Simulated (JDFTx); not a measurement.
# InAs (F-43m) in JDFTx: reference runs

Reference runs on InAs: the cell as given.

All numbers are computed with JDFTx 1.7.0 (patched build); they aren't measurements. Logs are shortened: lines on timing, memory, paths and dates and some standing lists are left out, and cuts for length are marked. The log counts tension as positive stress, the text compression.

**Experimental background.**

A printed reference work, data compilation reports, for a bulk crystal of InAs at 4.2 K: band gap 0.418 eV (direct).

The runs below are set against these values where they give the same quantity.

### Step 1. The crystal as given

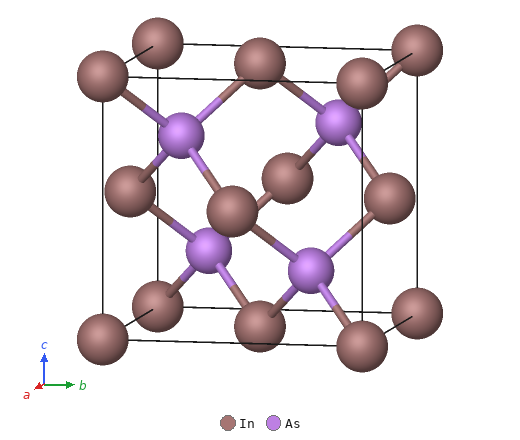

The structure, seen slightly off an axis (indium brown, arsenic purple).

### Step 2. Single point, PBEsol

InAs.in

```
lattice \
    0.0000000000     5.7031934441     5.7031934441 \
    5.7031934441     0.0000000000     5.7031934441 \
    5.7031934441     5.7031934441     0.0000000000
coords-type Lattice
ion In     0.0000000000     0.0000000000     0.0000000000 1
ion As     0.7500000000     0.7500000000     0.7500000000 1

ion-species pseudo/In.upf
ion-species pseudo/As.upf
elec-cutoff 42 336
elec-ex-corr gga-PBEsol
kpoint-folding 8 8 8
elec-smearing Fermi 0.0018374661
elec-n-bands 21
electronic-SCF nIterations 100 energyDiffThreshold 1e-09
electronic-minimize nIterations 30 energyDiffThreshold 1e-7
converge-empty-states yes
forces-output-coords Cartesian

dump-name run.$VAR
dump End Ecomponents EigStats BandEigs Kpoints Forces Stress ElecDensity Dtot KEdensity
```

Potentials or basis: PseudoDojo-SR-PBEsol-0.4.1-standard with smoothed tails.

On the command line:

```sh
$ jdftx -c 1 -i InAs.in -o InAs.out
```

Log:

```text
*************** JDFTx 1.7.0 (patched build) ***************

Input parsed successfully to the following command list (including defaults):
[... the input with its defaults ...]

---------- Setting up symmetries ----------

Found 48 point-group symmetries of the bravais lattice
Found 24 space-group symmetries with basis
Applied RMS atom displacement 0 bohrs to make symmetries exact.

---------- Initializing the Grid ----------
R =
[            0      5.70319      5.70319  ]
[      5.70319            0      5.70319  ]
[      5.70319      5.70319            0  ]
unit cell volume = 371.009
G =
[  -0.550848   0.550848   0.550848  ]
[   0.550848  -0.550848   0.550848  ]
[   0.550848   0.550848  -0.550848  ]
Minimum fftbox size, Smin = [  68  68  68  ]
Chosen fftbox size, S = [  70  70  70  ]

---------- Initializing tighter grid for wavefunction operations ----------
R =
[            0      5.70319      5.70319  ]
[      5.70319            0      5.70319  ]
[      5.70319      5.70319            0  ]
unit cell volume = 371.009
G =
[  -0.550848   0.550848   0.550848  ]
[   0.550848  -0.550848   0.550848  ]
[   0.550848   0.550848  -0.550848  ]
Minimum fftbox size, Smin = [  48  48  48  ]
Chosen fftbox size, S = [  48  48  48  ]

---------- Exchange Correlation functional ----------
Initalized PBEsol GGA exchange.
Initalized PBEsol GGA correlation.

---------- Setting up pseudopotentials ----------
Width of ionic core gaussian charges (only for fluid interactions / plotting) set to 0

Reading pseudopotential file 'pseudo/In.upf':
  'In' pseudopotential, 'PBESOL' functional
  Generated using ONCVPSP code by D. R. Hamann
  13 valence electrons, 3 orbitals, 6 projectors, 1001 radial grid points, with lMax = 2
    4D    l: 2   occupation: 10.0   eigenvalue: -0.683211
    5S    l: 0   occupation:  2.0   eigenvalue: -0.303394
    5P    l: 1   occupation:  1.0   eigenvalue: -0.092565
  Core radius for overlap checks: 2.17 bohrs.

Reading pseudopotential file 'pseudo/As.upf':
  'As' pseudopotential, 'PBESOL' functional
  Generated using ONCVPSP code by D. R. Hamann
  15 valence electrons, 3 orbitals, 6 projectors, 1001 radial grid points, with lMax = 2
    3D    l: 2   occupation: 10.0   eigenvalue: -1.493596
    4S    l: 0   occupation:  2.0   eigenvalue: -0.532985
    4P    l: 1   occupation:  3.0   eigenvalue: -0.190970
  Core radius for overlap checks: 1.74 bohrs.

Initialized 2 species with 2 total atoms.

Folded 1 k-points by 8x8x8 to 512 k-points.

---------- Setting up k-points, bands, fillings ----------
Adding inversion symmetry to k-mesh for non-inversion-symmetric unit cell.
Reduced to 29 k-points under symmetry.
Computing the number of bands and number of electrons
Calculating initial fillings.
nElectrons:  28.000000   nBands: 21   nStates: 29

----- Setting up reduced wavefunction bases (one per k-point) -----
average nbasis = 4822.705 , ideal nbasis = 4823.388

---------- Setting up ewald sum ----------
Optimum gaussian width for ewald sums = 2.590292 bohr.
Real space sum over 1331 unit cells with max indices [  5  5  5  ]
Reciprocal space sum over 2197 terms with max indices [  6  6  6  ]

---------- Allocating electronic variables ----------
Initializing wave functions:  linear combination of atomic orbitals
Note: number of bands (21) exceeds available atomic orbitals (18)
In pseudo-atom occupations:   s ( 2 )  p ( 1 )  d ( 10 )
As pseudo-atom occupations:   s ( 2 )  p ( 3 )  d ( 10 )
	FillingsUpdate:  mu: +0.317460995  nElectrons: 28.000000
LCAOMinimize: Iter:   0  F: -152.5997041264010647  |grad|_K:  1.666e-03  alpha:  1.000e+00
	FillingsUpdate:  mu: +0.299390931  nElectrons: 28.000000
LCAOMinimize: Iter:   1  F: -152.6086926707043574  |grad|_K:  3.782e-05  alpha:  4.936e-01  linmin: -1.263e-01  cgtest:  4.226e-01
LCAOMinimize: Encountered beta<0, resetting CG.
	FillingsUpdate:  mu: +0.299306387  nElectrons: 28.000000
LCAOMinimize: Iter:   2  F: -152.6086998754823867  |grad|_K:  9.355e-06  alpha:  7.866e-01  linmin: -1.113e-03  cgtest:  1.558e-02
	FillingsUpdate:  mu: +0.299417878  nElectrons: 28.000000
LCAOMinimize: Iter:   3  F: -152.6087001908172454  |grad|_K:  8.130e-07  alpha:  5.619e-01  linmin: -4.270e-05  cgtest: -4.307e-02
	FillingsUpdate:  mu: +0.299414824  nElectrons: 28.000000
LCAOMinimize: Iter:   4  F: -152.6087001948313002  |grad|_K:  4.635e-08  alpha:  9.497e-01  linmin:  1.064e-04  cgtest: -3.718e-03
LCAOMinimize: Converged (|Delta F|<1.000000e-06 for 2 iters).

-------- Electronic minimization -----------
Will mix electronic density at each iteration.
	FillingsUpdate:  mu: +0.299414824  nElectrons: 28.000000
	FillingsUpdate:  mu: +0.293303918  nElectrons: 28.000000
SCF: Cycle:  0   F: -152.641919082487362   dF: -3.322e-02   |Residual|: 3.986e-02   |deigs|: 1.455e-01
	FillingsUpdate:  mu: +0.293970583  nElectrons: 28.000000
SCF: Cycle:  1   F: -152.642547047198008   dF: -6.280e-04   |Residual|: 2.210e-02   |deigs|: 6.965e-03
	FillingsUpdate:  mu: +0.296022090  nElectrons: 28.000000
SCF: Cycle:  2   F: -152.642663566929343   dF: -1.165e-04   |Residual|: 3.904e-03   |deigs|: 2.724e-03
	FillingsUpdate:  mu: +0.296670197  nElectrons: 28.000000
SCF: Cycle:  3   F: -152.642675582191742   dF: -1.202e-05   |Residual|: 1.560e-03   |deigs|: 1.432e-03
	FillingsUpdate:  mu: +0.296961125  nElectrons: 28.000000
SCF: Cycle:  4   F: -152.642678078176260   dF: -2.496e-06   |Residual|: 6.333e-04   |deigs|: 3.780e-04
	FillingsUpdate:  mu: +0.296952271  nElectrons: 28.000000
SCF: Cycle:  5   F: -152.642679012107720   dF: -9.339e-07   |Residual|: 1.897e-04   |deigs|: 1.185e-04
	FillingsUpdate:  mu: +0.297015540  nElectrons: 28.000000
SCF: Cycle:  6   F: -152.642679629394451   dF: -6.173e-07   |Residual|: 6.963e-05   |deigs|: 1.182e-04
	FillingsUpdate:  mu: +0.297021022  nElectrons: 28.000000
SCF: Cycle:  7   F: -152.642679898778653   dF: -2.694e-07   |Residual|: 1.784e-05   |deigs|: 6.545e-05
	FillingsUpdate:  mu: +0.297019634  nElectrons: 28.000000
SCF: Cycle:  8   F: -152.642680013719712   dF: -1.149e-07   |Residual|: 1.353e-05   |deigs|: 9.182e-05
	FillingsUpdate:  mu: +0.297019824  nElectrons: 28.000000
SCF: Cycle:  9   F: -152.642680071124374   dF: -5.740e-08   |Residual|: 1.105e-05   |deigs|: 5.703e-05
	FillingsUpdate:  mu: +0.297019393  nElectrons: 28.000000
SCF: Cycle: 10   F: -152.642680088886323   dF: -1.776e-08   |Residual|: 3.922e-06   |deigs|: 2.412e-05
	FillingsUpdate:  mu: +0.297019495  nElectrons: 28.000000
SCF: Cycle: 11   F: -152.642680098957527   dF: -1.007e-08   |Residual|: 8.863e-06   |deigs|: 2.832e-05
	FillingsUpdate:  mu: +0.297019419  nElectrons: 28.000000
SCF: Cycle: 12   F: -152.642680101985150   dF: -3.028e-09   |Residual|: 6.268e-06   |deigs|: 1.591e-05
	FillingsUpdate:  mu: +0.297019427  nElectrons: 28.000000
SCF: Cycle: 13   F: -152.642680103685706   dF: -1.701e-09   |Residual|: 4.734e-06   |deigs|: 2.981e-05
	FillingsUpdate:  mu: +0.297019448  nElectrons: 28.000000
SCF: Cycle: 14   F: -152.642680104210513   dF: -5.248e-10   |Residual|: 4.207e-06   |deigs|: 1.367e-05
	FillingsUpdate:  mu: +0.297019476  nElectrons: 28.000000
SCF: Cycle: 15   F: -152.642680104608644   dF: -3.981e-10   |Residual|: 2.932e-06   |deigs|: 1.309e-05
SCF: Converged (|Delta E|<1.000000e-09 for 2 iters).

Setting wave functions to eigenvectors of Hamiltonian
Converging empty states (this may take a while): |deigs|: 2.950e-05

# Stress tensor in Cartesian coordinates [Eh/a0^3]:
[ -5.49577e-05            0            0  ]
[            0 -5.49577e-05            0  ]
[            0            0 -5.49577e-05  ]

# Ionic positions in lattice coordinates:
ion In   0.000000000000000   0.000000000000000   0.000000000000000 1
ion As   0.750000000000000   0.750000000000000   0.750000000000000 1

# Forces in Cartesian coordinates:
force In   0.000000000000000  -0.000000000000000   0.000000000000000 1
force As   0.000000000000000  -0.000000000000000  -0.000000000000000 1

# Energy components:
   Eewald =      -92.8949152033454908
       EH =       52.2035790396525385
     Eloc =     -139.2080878774845871
      Enl =      -66.9169459282379933
      Exc =      -43.3574937961088338
 Exc_core =       19.6019705305350485
       KE =      117.9292328855886893
-------------------------------------
     Etot =     -152.6426603494006713
       TS =        0.0000197552079830
-------------------------------------
        F =     -152.6426801046086439

IonicMinimize: Iter:   0  F: -152.642680104608644  |grad|_K:  2.066e-35
IonicMinimize: Converged (|grad|_K<1.000000e-04).

#--- Lowdin population analysis ---
# oxidation-state In +0.229
# oxidation-state As -0.199

Dumping 'run.eigStats' ...
	eMin: -0.993521 at state 20 ( [ +0.000000 +0.500000 +0.500000 ] spin 0 )
	HOMO: +0.295286 at state 0 ( [ +0.000000 +0.000000 +0.000000 ] spin 0 )
	mu  : +0.297020
	LUMO: +0.327904 at state 4 ( [ +0.000000 +0.000000 +0.500000 ] spin 0 )
	eMax: +0.766346 at state 19 ( [ +0.000000 +0.375000 -0.375000 ] spin 0 )
	HOMO-LUMO gap: +0.032618
	Optical gap  : +0.046270 at state 1 ( [ +0.000000 +0.000000 +0.125000 ] spin 0 )
Done!
[note: the HOMO, LUMO and gaps printed at the end count levels as full or empty at half filling, so they show a gap where a level is partly filled]
```

Wall time 2.9 min (1 thread of Intel Xeon Platinum 8375C at 2.90GHz (Ice Lake), shared host); peak memory 0.2 GiB.

Results:

* Free energy: -4153.6189 eV
* Pressure: 1.6 GPa
* Band gap on the k mesh: none (metal or under the smearing width)
* Loewdin charges: In +0.23; As -0.20 e

The maps below are laid out on the conventional cell.

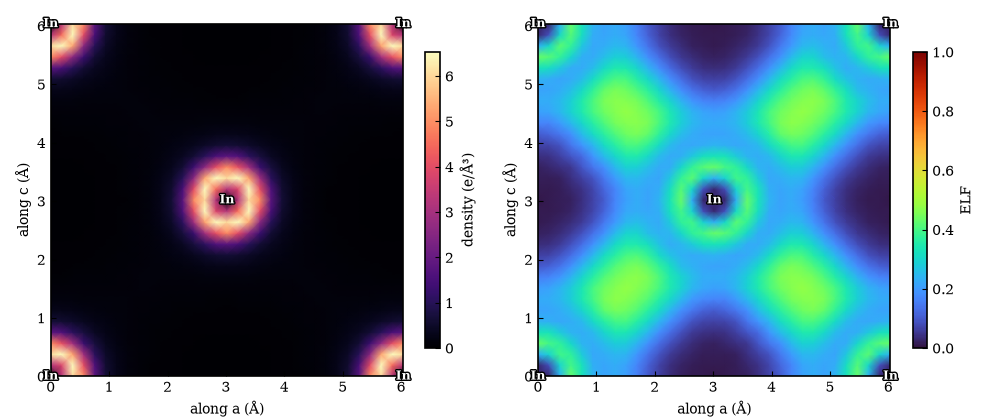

Density (left) and ELF (right) in the ac plane at y = 0.000 (fractional), which holds In. Only atoms in the plane are labelled. Both are smooth PAW fields of the valence electrons: close to the nuclei they are not physical.

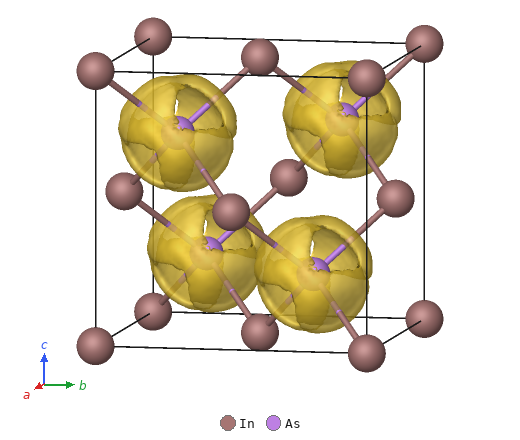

Surface of ELF = 0.63, just under the lower of the main maxima, in one cell; it is cut at the cell's faces.

The highest ELF values outside the cores: 0.71 on the As–In line, 1.1 Å from As; 0.69 beside As, off the lines to its neighbours, 1.1 Å from As; 0.48 in the shell around As, 0.5 Å from As.

Caveat: this crystal is a semiconductor, whose small gap the functional closes, so the metal is an error of the method.

### Step 3. Against experiment

Step 2. Measured gap of InAs: 0.418 eV (direct; 4.2 K; a printed reference work, data compilation). This calculation gives 0.00 eV (-0.42 eV). Spin-orbit coupling on As, In is left out. The value is that of PBEsol on a finite k mesh, which can miss the band edges, without temperature or zero-point motion. Semilocal functionals fall short of measured gaps as a rule.
